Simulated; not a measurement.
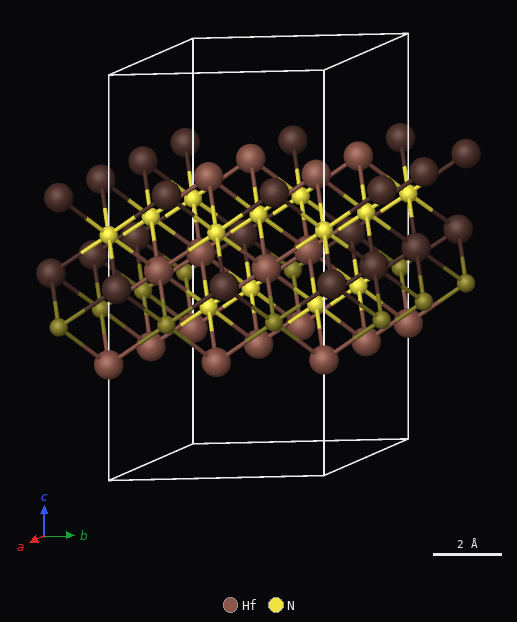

Figure 1. The structure as given in the input (ball-and-stick view of the 2 × 2 repeat of the cell, with the vacuum cut short, seen slightly off an axis; neighbours outside the cell are drawn fainter). Near neighbours in the crystal (not all of them lie inside the picture): Hf has 3 N at 2.30 Å; N has 6 Hf at 2.27 to 2.30 Å; Hf has 6 N at 2.27 Å.

**Run report: Hf₃N₂, single-point calculation**

The run: single-point calculation of Hf₃N₂ (slab, 5 atoms in the cell). Method and program: DFT, PBE, plane waves, PAW, no spin polarisation.

The structure derives from a Materials Project entry. Some settings of this run were made unusual or wrong on purpose.

## The program's output
```
Engine: dft, aarch64-unknown-linux-gnu
Pseudopotentials: kind: paw
Pseudopotential: Hf, paw, valence charge 26, recommended cutoff 420 eV (normal), Hf.paw
Pseudopotential: N, paw, valence charge 5, recommended cutoff 420 eV (normal), N.paw
Functional definition: PBE
  parameter kappa = 0.804
  parameter beta = 0.06672455060314922
  exchange = pbe_x(kappa = kappa, mu = beta*pi^2/3)
  correlation = pbe_c(beta = beta)
Crystal: 5 atoms, lattice volume = 182.658 Å³
Basis set: ecut = 420 eV, 3631 PW (Γ), exchange–correlation on 48×48×288 points (8 copies of the dense FFT grid, shifted against one another)
Bands: 53, of which v1, the nominal top of the filled ones, is band 44 counted from 1 (43 counted from 0)
Symmetry: 6 space group operations
k-points: 19 of 144 (time reversal used)
Non-local potential: Hf, projectors of the file, l = 0: 3, l = 1: 2, l = 2: 2, l = 3: 3
Non-local potential: N, projectors of the file, l = 0: 2, l = 1: 2, l = 2: 1
PAW form: soft (Blöchl's): semilocal exchange-correlation on the pseudo side does not see the compensation charge
PAW one-centre angular grid: Hf, 590 points (default); XC on 64 Gauss nodes
PAW one-centre angular grid: N, 110 points (default); XC on 64 Gauss nodes
Initial density: superposition of atomic densities (neutral atoms: chi_scale 0, normalization atom), corrected by the library's trained network
Initial wavefunctions: pseudopotential atomic-orbital guess
Functional: x = pbe(κ = 0.804, μ = 0.2195149727645171), c = pbe(β = 0.06672455060314922)
SCF iter   1: F=—  HF=-47936.438807 eV  |F-HF|=—  |Δ(HF+E_count)|=         —  Δρ=7.15e-3  dr2=3.36e-1  ethr=1.77e-3  p=0.000 e·Å  D=1.05e-13 V/Å  ΔV_dip=-0.00 eV  dr2_dipole=1.17e-8  V_vac-E_F(+/−)=5.09/5.09 eV  ⟨swp⟩=6.6  Hψ=3867  notcnv=0  defer=4
efield: sawtooth ramp at fractional position 0.9800 (placed from the atoms, in the widest stretch of the axis that holds none; the zero of the levels goes with the place), width 0.0400; the density the first Hamiltonian is built on has a dipole p = 0.000 e·Å; the dipole correction subtracts the counter field D = 1.05e-13 V/Å, which shifts the + side's vacuum level by -0.00 eV against the − side's; the planar-averaged density in the ramp window peaks in size at 3.2e-5 e/Å³
preconditioner: auto → LDOS  [metal: Δε(μ)=0.021 eV  Ē_g=17.506 eV  σ=0.100 eV  W_gap=0.12  n_scr=44 (ndim 8)  ℏωp=24.9 eV  f_vac=0.553  D(μ)=6.87/eV (n_scr^D=70)  β→1.0]
SCF iter   2: F=—  HF=-47936.398552 eV  |F-HF|=—  |Δ(HF+E_count)|=   4.03e-2  Δρ=3.43e-3  dr2=3.86e-2  ethr=3.81e-4  p=-0.000 e·Å  D=-8.20e-6 V/Å  ΔV_dip=0.00 eV  dr2_dipole=2.39e-9  V_vac-E_F(+/−)=4.62/4.62 eV  ⟨swp⟩=2.1  Hψ=1461  notcnv=0  defer=37
SCF iter   3: F=—  HF=-47936.399129 eV  |F-HF|=—  |Δ(HF+E_count)|=   5.78e-4  Δρ=1.63e-3  dr2=9.79e-3  ethr=4.38e-5  p=-0.000 e·Å  D=-4.04e-6 V/Å  ΔV_dip=0.00 eV  dr2_dipole=7.99e-8  V_vac-E_F(+/−)=4.57/4.57 eV  ⟨swp⟩=2.0  Hψ=1717  notcnv=0  defer=37
SCF iter   4: F=—  HF=-47936.398015 eV  |F-HF|=—  |Δ(HF+E_count)|=   1.11e-3  Δρ=5.01e-4  dr2=1.21e-3  ethr=1.11e-5  p=-0.000 e·Å  D=-3.40e-6 V/Å  ΔV_dip=0.00 eV  dr2_dipole=3.77e-9  V_vac-E_F(+/−)=4.52/4.52 eV  ⟨swp⟩=2.1  Hψ=1583  notcnv=0  defer=37
SCF iter   5: F=—  HF=-47936.398044 eV  |F-HF|=—  |Δ(HF+E_count)|=   2.92e-5  Δρ=2.52e-4  dr2=2.06e-4  ethr=1.38e-6  p=-0.000 e·Å  D=-1.75e-6 V/Å  ΔV_dip=0.00 eV  dr2_dipole=1.64e-9  V_vac-E_F(+/−)=4.48/4.48 eV  ⟨swp⟩=2.7  Hψ=2096  notcnv=0  defer=37
SCF iter   6: F=—  HF=-47936.397995 eV  |F-HF|=—  |Δ(HF+E_count)|=   4.96e-5  Δρ=1.04e-4  dr2=2.62e-5  ethr=2.34e-7  p=-0.000 e·Å  D=-1.34e-6 V/Å  ΔV_dip=0.00 eV  dr2_dipole=1.02e-10  V_vac-E_F(+/−)=4.47/4.47 eV  ⟨swp⟩=2.4  Hψ=1909  notcnv=0  defer=37
SCF iter   7: F=—  HF=-47936.398053 eV  |F-HF|=—  |Δ(HF+E_count)|=   5.85e-5  Δρ=3.12e-5  dr2=2.67e-6  ethr=2.98e-8  p=-0.000 e·Å  D=-6.99e-7 V/Å  ΔV_dip=0.00 eV  dr2_dipole=2.73e-11  V_vac-E_F(+/−)=4.46/4.46 eV  ⟨swp⟩=2.9  Hψ=1642  notcnv=0  defer=37
SCF iter   8: F=—  HF=-47936.398045 eV  |F-HF|=—  |Δ(HF+E_count)|=   8.08e-6  Δρ=1.31e-5  dr2=3.31e-7  ethr=3.04e-9  p=-0.000 e·Å  D=-3.19e-7 V/Å  ΔV_dip=0.00 eV  dr2_dipole=8.68e-11  V_vac-E_F(+/−)=4.45/4.45 eV  ⟨swp⟩=2.1  Hψ=1749  notcnv=0  defer=37
SCF iter   9: F=—  HF=-47936.398045 eV  |F-HF|=—  |Δ(HF+E_count)|=   4.38e-7  Δρ=4.90e-6  dr2=5.21e-8  ethr=3.76e-10  p=-0.000 e·Å  D=-1.59e-7 V/Å  ΔV_dip=0.00 eV  dr2_dipole=4.04e-12  V_vac-E_F(+/−)=4.45/4.45 eV  ⟨swp⟩=2.4  Hψ=1738  notcnv=0  defer=37
SCF iter  10: F=—  HF=-47936.398046 eV  |F-HF|=—  |Δ(HF+E_count)|=   6.00e-8  Δρ=2.15e-6  dr2=7.79e-9  ethr=5.92e-11  p=-0.000 e·Å  D=-7.38e-8 V/Å  ΔV_dip=0.00 eV  dr2_dipole=8.02e-12  V_vac-E_F(+/−)=4.45/4.45 eV  ⟨swp⟩=2.8  Hψ=2121  notcnv=0  defer=37
SCF iter  11: F=—  HF=-47936.398046 eV  |F-HF|=—  |Δ(HF+E_count)|=   6.93e-9  Δρ=1.01e-6  dr2=1.62e-9  ethr=8.85e-12  p=-0.000 e·Å  D=-3.65e-8 V/Å  ΔV_dip=0.00 eV  dr2_dipole=8.48e-14  V_vac-E_F(+/−)=4.45/4.45 eV  ⟨swp⟩=2.5  Hψ=2006  notcnv=0  defer=37
SCF iter  12: F=—  HF=-47936.398046 eV  |F-HF|=—  |Δ(HF+E_count)|=   1.43e-8  Δρ=4.09e-7  dr2=3.10e-10  ethr=1.84e-12  p=-0.000 e·Å  D=-1.39e-8 V/Å  ΔV_dip=0.00 eV  dr2_dipole=1.81e-14  V_vac-E_F(+/−)=4.45/4.45 eV  ⟨swp⟩=3.0  Hψ=1735  notcnv=0  defer=37
SCF iter  13: F=—  HF=-47936.398046 eV  |F-HF|=—  |Δ(HF+E_count)|=   2.60e-9  Δρ=8.98e-8  dr2=1.40e-11  ethr=3.52e-13 (applied; sched 1.00e-12)  p=0.000 e·Å  D=1.72e-10 V/Å  ΔV_dip=-0.00 eV  dr2_dipole=1.33e-14  V_vac-E_F(+/−)=4.45/4.45 eV  ⟨swp⟩=2.3  Hψ=1333  notcnv=0  defer=37
SCF iter  14: F=—  HF=-47936.398046 eV  |F-HF|=—  |Δ(HF+E_count)|=  8.00e-11  Δρ=3.55e-8  dr2=2.90e-12  ethr=1.59e-14 (applied; sched 1.00e-12)  p=-0.000 e·Å  D=-2.26e-9 V/Å  ΔV_dip=0.00 eV  dr2_dipole=1.71e-14  V_vac-E_F(+/−)=4.45/4.45 eV  ⟨swp⟩=3.2  Hψ=2409  notcnv=0  defer=37
SCF iter  15: F=—  HF=-47936.398046 eV  |F-HF|=—  |Δ(HF+E_count)|=  2.91e-11  Δρ=1.50e-8  dr2=2.65e-13  ethr=3.30e-15 (applied; sched 1.00e-12)  p=0.000 e·Å  D=6.97e-10 V/Å  ΔV_dip=-0.00 eV  dr2_dipole=1.74e-16  V_vac-E_F(+/−)=4.45/4.45 eV  ⟨swp⟩=2.3  Hψ=1905  notcnv=0  defer=37
SCF iter  16: F=—  HF=-47936.398046 eV  |F-HF|=—  |Δ(HF+E_count)|=  7.28e-12  Δρ=4.60e-9  dr2=4.00e-14  ethr=3.01e-16 (applied; sched 1.00e-12)  p=0.000 e·Å  D=4.72e-10 V/Å  ΔV_dip=-0.00 eV  dr2_dipole=7.59e-16  V_vac-E_F(+/−)=4.45/4.45 eV  ⟨swp⟩=3.2  Hψ=2246  notcnv=0  defer=37
SCF iter  17: F=—  HF=-47936.398046 eV  |F-HF|=—  |Δ(HF+E_count)|=  3.64e-11  Δρ=1.96e-9  dr2=7.57e-15  ethr=4.55e-17 (applied; sched 1.00e-12)  p=-0.000 e·Å  D=-1.94e-10 V/Å  ΔV_dip=0.00 eV  dr2_dipole=4.88e-16  V_vac-E_F(+/−)=4.45/4.45 eV  ⟨swp⟩=3.1  Hψ=2275  notcnv=0  defer=37
SCF iter  18: F=—  HF=-47936.398046 eV  |F-HF|=—  |Δ(HF+E_count)|=  5.82e-11  Δρ=7.78e-10  dr2=1.47e-15  ethr=8.61e-18 (applied; sched 1.00e-12)  p=0.000 e·Å  D=7.20e-11 V/Å  ΔV_dip=-0.00 eV  dr2_dipole=1.27e-17  V_vac-E_F(+/−)=4.45/4.45 eV  ⟨swp⟩=3.1  Hψ=1966  notcnv=0  defer=37
SCF iter  19: F=—  HF=-47936.398046 eV  |F-HF|=—  |Δ(HF+E_count)|=  2.91e-11  Δρ=3.60e-10  dr2=2.58e-16  ethr=1.67e-18 (applied; sched 1.00e-12)  p=-0.000 e·Å  D=-1.74e-11 V/Å  ΔV_dip=0.00 eV  dr2_dipole=1.65e-17  V_vac-E_F(+/−)=4.45/4.45 eV  ⟨swp⟩=3.2  Hψ=2108  notcnv=0  defer=37
SCF iter  20: F=-47936.398046 eV  HF=-47936.398046 eV  |F-HF|=1.67e-10  |Δ(HF+E_count)|=  4.37e-11  Δρ=1.63e-10  dr2=5.44e-17  ethr=1.00e-12  p=-0.000 e·Å  D=-8.43e-12 V/Å  ΔV_dip=0.00 eV  dr2_dipole=9.55e-19  V_vac-E_F(+/−)=4.45/4.45 eV  ⟨swp⟩=11.6  Hψ=3289  notcnv=0
SCF 1 converged in 20 iterations: F = -47936.398046 eV  dr2 = 5.44e-17
  greatest PAW one-centre occupation: 0.998 electrons in one spin orbital (limit 2), on the Hf atom at site 0 (counted from 0), in its partial waves of l = 0
```

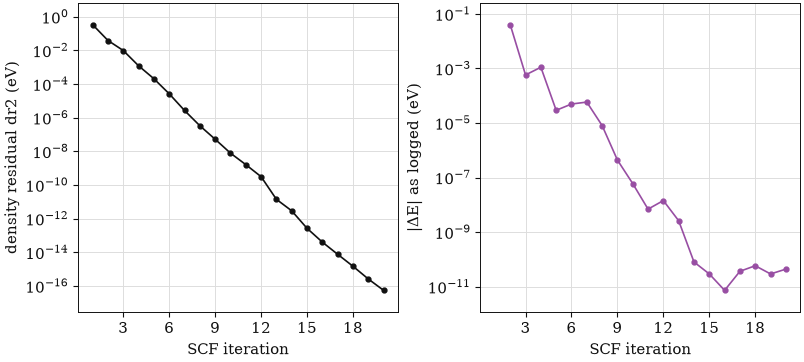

Figure 2. Convergence of the self-consistent field: density residual dr2 and size of the energy change against the SCF iteration. The residual falls at every step.

```
SCF converged after 20 iterations
Free energy (F): -47936.398046 eV
Harris-Foulkes:  -47936.398046 eV  (|F-HF|=1.67e-10)
Internal energy: -47936.363170 eV  (E = F + TS)
E sigma→0 (E₀):  -47936.380608 eV
Entropy (-TS):   -0.034875 eV (-6.975 meV/atom)
Fermi energy:    5.777614 eV
Dipole field:    D = -0.000000 V/Å  (p = -0.000000 e·Å, saw-weighted, corrected)
Work function:   Φ+ = 4.4530 eV   Φ− = 4.4531 eV
Levels:          The Fermi level and band energies are counted from a zero that moves with the ramp; work functions are not
--- Per-component energies (eV) ---
  E_band       = -1083.204172
  E_kinetic    = 1526.168090
  E_local      = -122448.862108  (includes V_loc(G=0)·N_el)
  E_nonlocal   = -3642.548819
  E_hartree    = 60097.376469
  E_xc         = -1018.303677
  E_vxc        = -949.037952  (∫ρ·V_xc dr)
  E_paw        = -21034.608635  (= ΣΔE_a)
  E_vpaw       = 4236.323489  (= ΣTr[D̂ρ^β])
  E_aug_tail   = 0.000189  (compensation charges beyond the density's cutoff)
  E_efield     = 0.000000  (sawtooth field / dipole correction)
  E_vefield    = 0.000000  (∫n·V_field dr)
  E_ewald      = 38584.415322
  E_smearing   = -0.034875  (= −TS)
  E_closure    = -0.000000  (closes the sum)
  Σ components = -47936.398046   (vs F -47936.398046, Δ=0.00e0)
--- Forces (eV/Å), atoms counted from 1 ---
  atom   1  Hf     0.00000000    -0.00000000     0.13059196
  atom   2  N      0.00000000     0.00000000     0.00134608
  atom   3  Hf    -0.00000000     0.00000000     0.00000000
  atom   4  N      0.00000000    -0.00000000    -0.00134608
  atom   5  Hf     0.00000000     0.00000000    -0.13059196
  max |Σ_I F_I| component: 2.06e-11 eV/Å
--- Stress (GPa, compression-positive) ---
       -3.492513       0.000000      -0.000000
        0.000000      -3.492513      -0.000000
       -0.000000      -0.000000      -0.606663
  P = ⅓ Tr σ = -2.5306 GPa (-25.306 kbar)
--- Band table (eV; the first three rows and the last of 19) ---
  k-point 0: bands = ["-56.7941", "-56.7052", "-56.7012", "-25.9387", "-25.6104", "-25.3263", "-25.2804", "-25.2804", "-25.0348", "-25.0348", "-25.0315", "-25.0315", "-10.7639", "-9.4985", "-6.7296", "-6.7293", "-6.7293", "-6.7153", "-6.6908", "-6.6812", "-6.6812", "-6.6542", "-6.6542", "-6.6447", "-6.6447", "-6.6431", "-6.6403", "-6.6403", "-6.6397", "-6.6287", "-6.6287", "-6.6200", "-6.5691", "-6.5440", "-6.5440", "-1.9049", "0.2528", "0.4987", "0.4987", "2.1001", "2.1001", "3.6655", "4.6954", "5.7815", "6.2769", "6.2769", "6.4081", "7.5013", "7.7484", "7.7484", "8.1172", "8.1172", "9.3118"]
  k-point 1: bands = ["-56.7916", "-56.7031", "-56.6993", "-25.9232", "-25.6117", "-25.3316", "-25.3171", "-25.2912", "-25.0713", "-25.0677", "-25.0434", "-25.0390", "-10.6683", "-9.5081", "-6.7273", "-6.7263", "-6.7253", "-6.7128", "-6.6896", "-6.6829", "-6.6816", "-6.6554", "-6.6551", "-6.6481", "-6.6449", "-6.6423", "-6.6421", "-6.6398", "-6.6381", "-6.6302", "-6.6282", "-6.6160", "-6.5685", "-6.5479", "-6.5478", "-1.7403", "-0.0709", "0.5421", "0.8758", "1.6463", "2.0307", "3.8948", "4.5892", "5.6414", "5.9538", "6.4477", "6.8226", "7.0967", "7.7017", "8.0842", "8.3571", "8.4857", "9.0834"]
  k-point 2: bands = ["-56.7844", "-56.6972", "-56.6940", "-25.8801", "-25.6303", "-25.4100", "-25.3416", "-25.3204", "-25.1755", "-25.1546", "-25.0668", "-25.0593", "-10.4120", "-9.5377", "-6.7206", "-6.7180", "-6.7138", "-6.7059", "-6.6914", "-6.6827", "-6.6812", "-6.6621", "-6.6580", "-6.6526", "-6.6481", "-6.6472", "-6.6428", "-6.6369", "-6.6337", "-6.6298", "-6.6267", "-6.6051", "-6.5675", "-6.5580", "-6.5576", "-1.3121", "-0.3347", "0.6355", "0.7705", "1.2601", "1.8665", "4.1144", "4.4509", "5.0924", "6.2718", "6.4779", "6.9451", "7.2517", "7.9689", "8.1845", "8.7752", "8.8147", "9.0435"]
  k-point 18: bands = ["-56.7501", "-56.6689", "-56.6689", "-25.7891", "-25.7891", "-25.6190", "-25.4681", "-25.4681", "-25.4010", "-25.4010", "-25.3987", "-25.2794", "-9.4895", "-9.4895", "-6.7175", "-6.6950", "-6.6950", "-6.6792", "-6.6719", "-6.6719", "-6.6688", "-6.6685", "-6.6645", "-6.6629", "-6.6629", "-6.6531", "-6.6531", "-6.6280", "-6.6246", "-6.6060", "-6.6060", "-6.5707", "-6.5707", "-6.5650", "-6.5650", "-0.8290", "-0.2921", "-0.2921", "0.6842", "0.7834", "0.7834", "5.4406", "5.6356", "5.8918", "5.8918", "7.7197", "7.7197", "7.7644", "8.9300", "9.1046", "9.1046", "10.2863", "11.2221"]
```

The run was set up as follows.

## Input
```yaml
crystal:
  lattice:
    - [3.2260730557, 0.0, 0.0]
    - [-1.6130365278, 2.7938612207, 0.0]
    - [0.0, 0.0, 20.2655616341]
  atoms:
    - { symbol: Hf, position: [0.0, 0.0, 0.3700859683] }
    - { symbol: "N", position: [0.3333333333, 0.6666666667, 0.4363402172] }
    - { symbol: Hf, position: [0.6666666667, 0.3333333333, 0.5] }
    - { symbol: "N", position: [0.0, 0.0, 0.5636597828] }
    - { symbol: Hf, position: [0.3333333333, 0.6666666667, 0.6299140317] }
basis:
  ecutwfc: 420
kpoints:
  mp_grid: { grid: [12, 12, 1] }
hamiltonian:
  xc: pbe
scf:
  occupations: { method: gaussian, width: 0.1 }
  convergence: { dr2_threshold: 1.0e-16 }
  max_iter: 80
output:
  forces: true
  eigenvalues: true
  stress: true
efield:
  axis: 3
  dipole_correction: true
  ramp_width: 0.04
```

Launched with:
```bash
dft run input.yaml --threads 2 --pin off --max-ram 5632MiB --backend cpu --events-out ev --progress --plain --runs-dir out
```

## What the run reported

```tsv
quantity	value
outcome	converged
electrons treated	88
free energy	−47936.3980 eV
Fermi energy	5.778 eV
gap on the k-point mesh	none (metallic)
largest force (length of the vector)	0.131 eV/Å
hardware	2 threads of Arm Neoverse V1, 24 GiB of memory available, shared host
wall time	17 s (CPU time 34 s)
peak memory	0.47 GiB
```

This input holds a deliberate fault: an extremely tight threshold (`scf.convergence.dr2_threshold`). The threshold was met all the same, at the cost of more iterations.
